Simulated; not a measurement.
Al3Ni5

```
Al Ni
1.0
     6.51016    0.00000    0.00000
     0.00000    7.30838    0.00000
     0.00000    0.00000    3.68289
Al Ni
6 10
Direct
  0.00000 0.50000 0.00000
  0.50000 0.00000 0.00000
  0.00000 0.21974 0.50000
  0.50000 0.71974 0.50000
  0.00000 0.78026 0.50000
  0.50000 0.28026 0.50000
  0.00000 0.00000 0.00000
  0.50000 0.50000 0.00000
  0.25000 0.25000 0.00000
  0.75000 0.75000 0.00000
  0.25000 0.75000 0.00000
  0.75000 0.25000 0.00000
  0.27677 0.00000 0.50000
  0.77677 0.50000 0.50000
  0.22323 0.50000 0.50000
  0.72323 0.00000 0.50000
```

Space group Cmmm; a cell that goes back to a database of computed crystals (as listed there, or changed since), not necessarily the ambient phase; computed without spin polarisation.

All numbers below come from DFT LDA, scalar-relativistic, plane waves, PAW.

Predict the valence pseudo-density and electron localisation function between the atoms.

Al–Ni (2.35 Å): ρ at the midpoint is about 0.38 e/Å³; the ELF is about 0.40 at the midpoint.

Metal or insulator at this level of theory?

It is gapless in this calculation (a metal or semimetal).

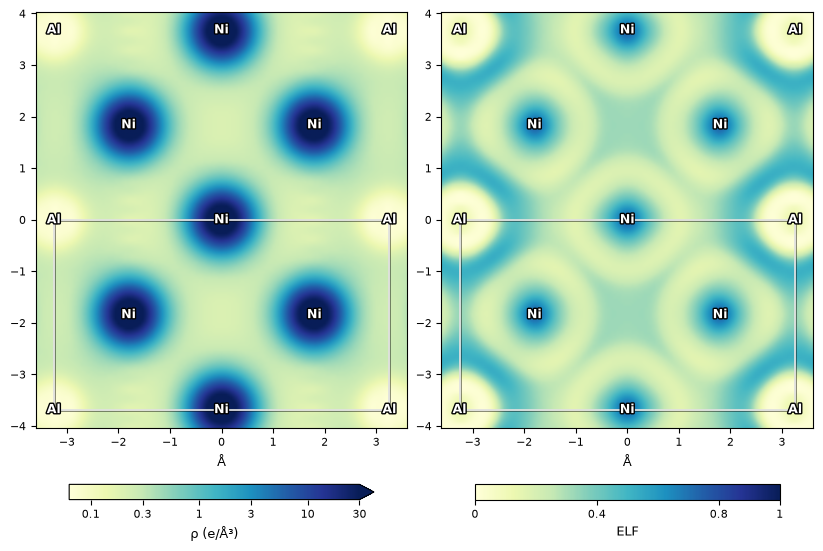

Computed valence pseudo-density and electron localisation function on the (010) plane of the conventional cell, in this order. 

The LDA cell relaxation behind this (8 atoms in its input) took 18 s of wall time on 4 threads of AMD EPYC 9R45 (Zen 5), with a peak memory of 0.87 GiB. Command: `dft run input.yaml --threads 4 --pin off --max-ram 12288MiB --backend cpu --events-out ev --progress --plain --runs-dir out`. The host was shared, and the program was a development build.
